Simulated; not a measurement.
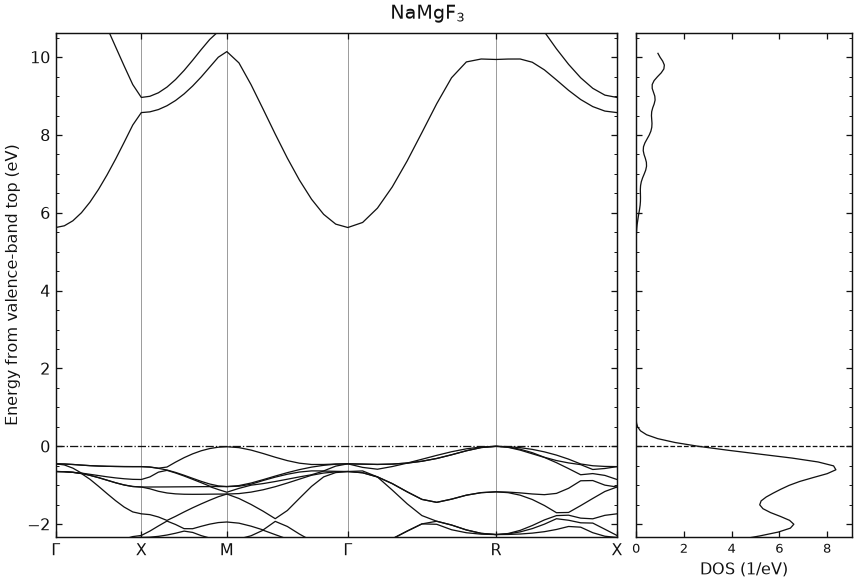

Band structure and density of states. Energies are counted from the top of the valence band. The DOS curve is built from the levels of the k mesh with Gaussians 0.55 eV wide, which also blur the band edges; ripples of that width can come from the mesh.

Question: Which Bravais lattice do the labels of the path belong to?

Answer: A simple cubic lattice: the path Γ–X–M–Γ–R–X runs through the special points of its Brillouin zone.

Calculation on cubic perovskite-type NaMgF3, space group Pm-3m, 5 atoms in the cell; cubic a = 3.951 Å.

Method: LDA, all-electron LAPW, no spin polarisation, no spin-orbit coupling, 7×7×7 k mesh, Fermi-Dirac smearing of 0.05 eV.

Question: Is there a gap? Give its size, its kind and where the band edges lie.

Answer: The bands leave a gap. The gap along this path is 5.62 eV and indirect, from the valence-band top at R to the conduction-band bottom at Γ; the smallest direct gap is 6.07 eV, at Γ. At M the top valence band lies only 0.01 eV lower.

Question: How much do the top valence band and the lowest conduction band disperse along the path?

Answer: The top valence band spans 0.6 eV and the lowest conduction band 4.5 eV.

Question: How many bands meet at the valence-band top?

Answer: Three bands meet at the valence-band top at R: it is triply degenerate (spin aside).

Question: Where is the tallest peak of the filled states in the window?

Answer: Within the window shown, the tallest peak of the filled states lies 0.6 eV under the valence-band top, at about 8.4 states per eV and cell.

LDA, GGA and most meta-GGA functionals understate gaps. The cell is at −6 GPa in this functional. NaMgF3 is cubic only at high temperature; at room temperature it is distorted.

A run of the LDA band structure behind this (5 atoms in its input) took 12 s of wall time on 4 threads of Intel Xeon at 2.5 GHz (Skylake/Cascade Lake). Command: `dft run input.yaml --threads 4 --pin off --max-ram 12288MiB --backend cpu --events-out ev --progress --plain --runs-dir out`. The host was shared, so the time is rough. The program was a development build.
